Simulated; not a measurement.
```yaml
crystal:
  lattice:
    - [3.65420, 0.00000, 0.00000]
    - [-1.82710, 3.16463, 0.00000]
    - [0.00000, 0.00000, 6.10540]
  atoms:
    - { symbol: Fe, position: [0.00000, 0.00000, 0.00000] }
    - { symbol: I, position: [0.33333, 0.66667, 0.25000] }
    - { symbol: I, position: [0.66667, 0.33333, 0.75000] }
```

Space group P-3m1; not relaxed (largest force 0.8 eV/Å); computed pressure about 11 GPa in this cell; spin-polarised.

Computed with DFT, PBEsol, PAW with the program's default frozen-core files, scalar-relativistic.

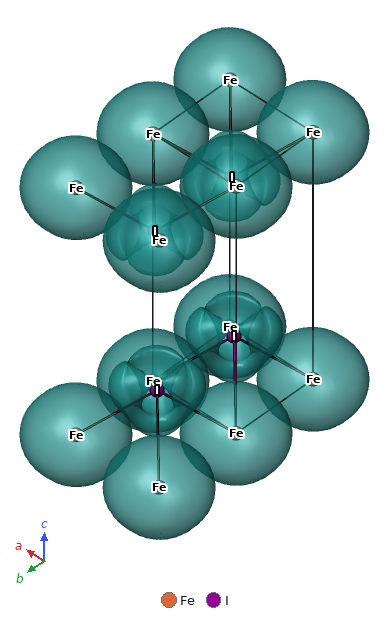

FeI₂. Isosurface of the spin density at +0.02 e/Å³ (teal), seen at an oblique angle. Sticks mark near contacts.

Where is the spin, and how is it ordered?

Answer. The largest spin moments sit on Fe: +2.9 μB in one cell of 3 atoms, with smaller moments on other sites: I (up to +0.11 μB): parallel main moments, as the calculation's own cell holds one site of this kind. The cell of the calculation (3 atoms) carries 3.4 μB of net spin moment.

Run time: the run behind this (3 atoms in its input) took 6.7 s (wall time) on 2 threads of AMD EPYC 7R43 (Zen 3), with a peak memory of 0.51 GiB. Launch command: `dft run input.yaml --threads 2 --pin off --max-ram 6144MiB --backend cpu --events-out ev --progress --plain --runs-dir out`. The host was shared, and the program was a development build.
